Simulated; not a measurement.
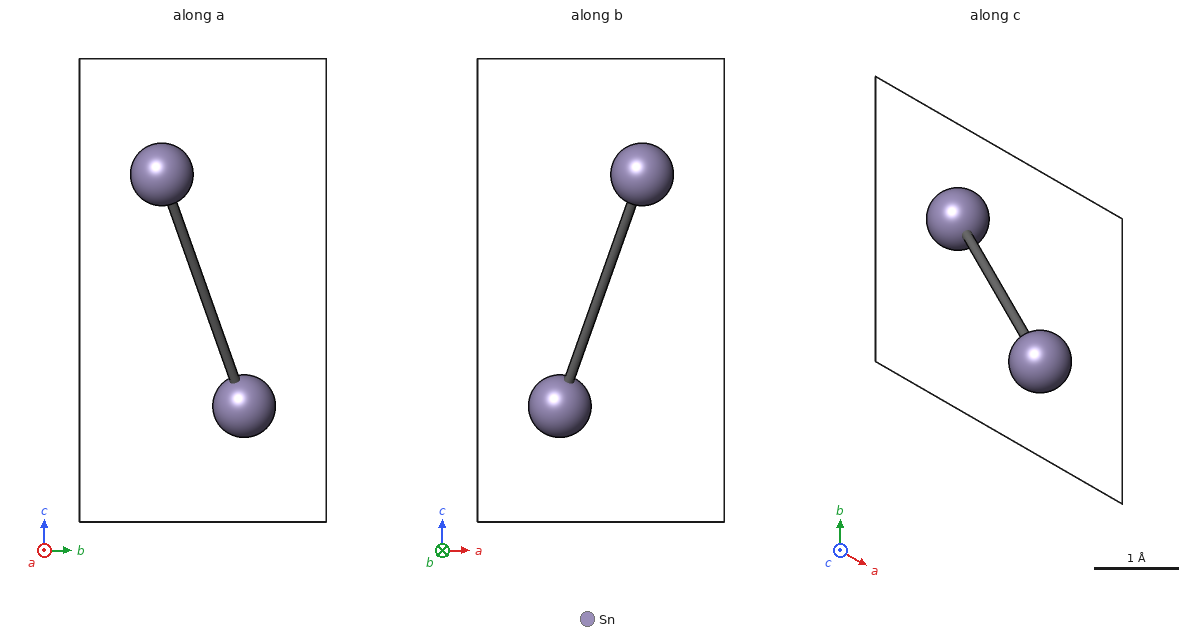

View along the a axis, along the b axis and along the c axis, drawn as a ball-and-stick model. Atoms at the boundary of the conventional unit cell (the box) are drawn once for each face, edge or corner they touch.

Unit-cell dimensions: a = 3.404 Å, b = 3.404 Å, c = 5.533 Å, α = 90.00°, β = 90.00°, γ = 120.00°.

How many atoms belong to the cell?

2 (tin), counting shared atoms by their share.

What space-group symmetry does the structure have?

P6_3/mmc (No. 194), with Sn on 2c.

To which structure type does it belong?

Hexagonal close-packed (Mg type).

The structure was taken from a structure listed in the Materials Project, with elements exchanged, so it need not be a known form of the compound. The geometry comes from a coarse first relaxation with the program, DFT PBE, scalar-relativistic, plane waves, PAW.

The PBE cell relaxation behind this (2 atoms in its input) needed 16 s of wall time on one thread of Intel Xeon 6975P-C (Granite Rapids), with a peak memory of 0.4 GiB. The host was shared, and the program was a development build.
